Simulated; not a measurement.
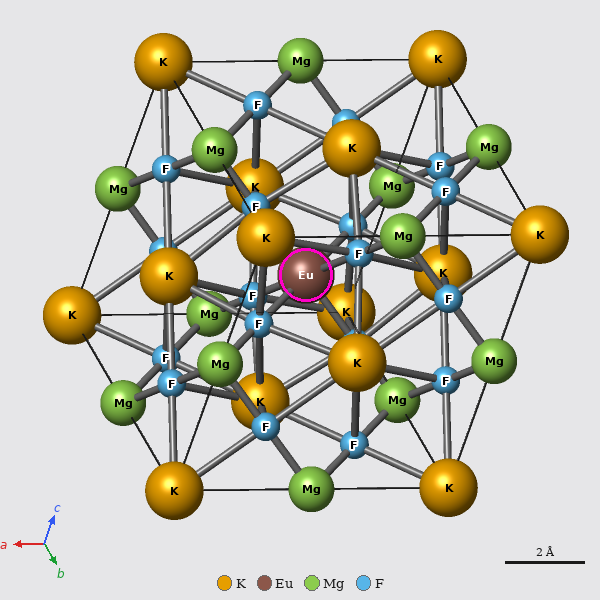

Ball-and-stick drawing of the structure, looking from a general direction. One supercell is outlined, and atoms on its boundary appear in each equivalent place. The host is KMgF₃, in a cell of 20 sites, and the cell is neutral. A ring marks the defect's site.

> Where does the cell differ from the host, and how?

Europium on a magnesium site (a substitutional impurity). It is bonded to six F in an octahedral arrangement at about 2.2 Å.

The atoms were relaxed in the host's cell with the program, DFT PBE, scalar-relativistic, plane waves, PAW.

The PBE relaxation behind this (20 atoms in its input) took 2.5 s on 8 threads of Arm Neoverse V1, with a peak memory of 0.83 GiB. The machine was shared, so the time is rough. The program was a development build.
